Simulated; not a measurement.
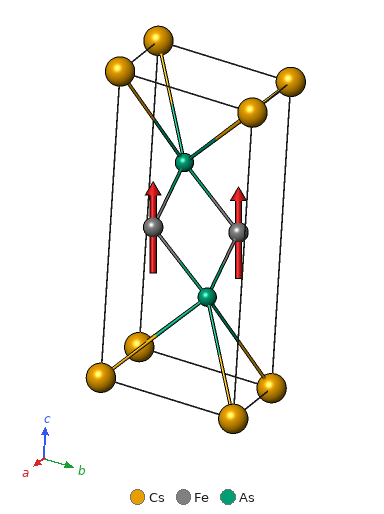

Structure drawing (ball-and-stick), viewed slightly off an axis. The outline marks the cell (the run's own, in a reduced setting). Arrows are the site magnetic moments above 0.25 μB (those induced on non-metal atoms are left out); longer means larger, and red and blue are up and down (without spin-orbit coupling the axis itself is arbitrary).

This is the state reached for CsFe2As2. Theory: DFT PBEsol, scalar-relativistic, plane waves, PAW. Numerical settings: 420 eV cutoff, k-points about 0.17 Å⁻¹ apart, Gaussian smearing of 0.1 eV, collinear spins.

**Classify the order and state the moments.**

Ferromagnetic (within this cell). Site moments: 2 Fe +0.9 μB. The net spin moment of the whole cell is 1.5 μB.

Starting structure: a structure listed in the Materials Project. Earlier steps of the study, as a rule a relaxation of our own, may have changed the cell and positions, so they can lie some per cent off the listed ones. An electronic-structure calculation with the program was run on it.

Run time: a run of the calculation behind this (5 atoms in its input, 3 SCF iterations) took 4.5 min (wall time) on 2 threads of Arm Neoverse V1, with a peak memory of 2.8 GiB. The host was shared with other jobs. The program was a development build.
